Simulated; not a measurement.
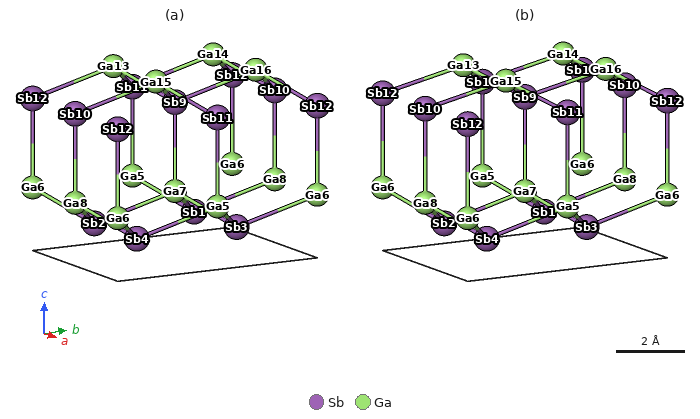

The structure of a slab of composition GaSb (cut from the F-43m phase) before (left) and after (right) a constrained relaxation, at one scale.

A ball-and-stick model of the cell of the calculation, outlined in the plane, without the vacuum (origin shifted), seen slightly off an axis.

Case: clean slab, lower planes held. The slab is the (1 1 1) face of GaSb. 8 atoms are held fixed.

All numbers below come from DFT PBE+D3(BJ), scalar-relativistic, plane waves, PAW.

Input file:
```yaml
crystal:
  lattice:
    - [8.6680824752, 0.0, 0.0]
    - [-4.3340412376, 7.5067796256, 0.0]
    - [0.0, 0.0, 20.4234123151]
  atoms:
    - { symbol: Sb, position: [0.5, 0.0, 0.3917073149] }
    - { symbol: Sb, position: [0.5, 0.5, 0.3917073149] }
    - { symbol: Sb, position: [0.0, 0.0, 0.3917073149] }
    - { symbol: Sb, position: [0.0, 0.5, 0.3917073149] }
    - { symbol: Ga, position: [0.1666666667, 0.8333333333, 0.435024389] }
    - { symbol: Ga, position: [0.1666666667, 0.3333333333, 0.435024389] }
    - { symbol: Ga, position: [0.6666666667, 0.8333333333, 0.435024389] }
    - { symbol: Ga, position: [0.6666666667, 0.3333333333, 0.435024389] }
    - { symbol: Sb, position: [0.6666666667, 0.8333333333, 0.564975611] }
    - { symbol: Sb, position: [0.6666666667, 0.3333333333, 0.564975611] }
    - { symbol: Sb, position: [0.1666666667, 0.8333333333, 0.564975611] }
    - { symbol: Sb, position: [0.1666666667, 0.3333333333, 0.564975611] }
    - { symbol: Ga, position: [0.3333333333, 0.6666666667, 0.6082926851] }
    - { symbol: Ga, position: [0.3333333333, 0.1666666667, 0.6082926851] }
    - { symbol: Ga, position: [0.8333333333, 0.6666666667, 0.6082926851] }
    - { symbol: Ga, position: [0.8333333333, 0.1666666667, 0.6082926851] }
basis:
  ecutwfc: 420
kpoints:
  mp_grid: { grid: [3, 3, 1] }
hamiltonian:
  xc: pbe
  dispersion: d3bj
scf:
  occupations: { method: gaussian, width: 0.1 }
output:
  forces: true
  eigenvalues: true
  write_density: true
  write_potential: true
  elf: true
  volumetric_format: npy
relax:
  adjacent_minimum: "off"
  f_tol: 0.03
  max_steps: 70
  constraints: [{ sites: [0, 1, 2, 3, 4, 5, 6, 7] }]
efield:
  axis: 3
  dipole_correction: true
  ramp_width: 0.04
```

Run as
```bash
dft run input.yaml --threads 4 --pin off --max-ram 10240MiB --backend cpu --events-out ev --progress --plain --runs-dir out
```

Q: Describe what moved and what it gained.

A: The largest moves, 0.15 Å, are those of Sb9, Sb10, Sb11 and Sb12. Sb9 goes along the normal (+c). Largest moves by element: Sb 0.15 Å, Ga 0.03 Å. The cell stays as it was. Among the contacts that change: Ga5–Sb11 2.654 → 2.807 Å, Sb10–Ga14 2.654 → 2.615 Å. Bond angles that change, for instance: Ga8–Sb10–Ga14 109.5° → 106.9°, Ga14–Sb10–Ga15 109.5° → 112.0°, Sb9–Ga13–Sb11 109.5° → 112.0°. Over 4 geometry steps the energy falls by 0.208 eV per cell of the calculation. The largest force component left free by the constraints goes from 0.82 to 0.014 eV/Å.

Cost: a run of the PBE+D3(BJ) relaxation behind this (16 atoms in its input) needed 23 s on 4 threads of AMD EPYC 9R45 (Zen 5), with a peak memory of 2.5 GiB. The host was shared, and the program was a development build.
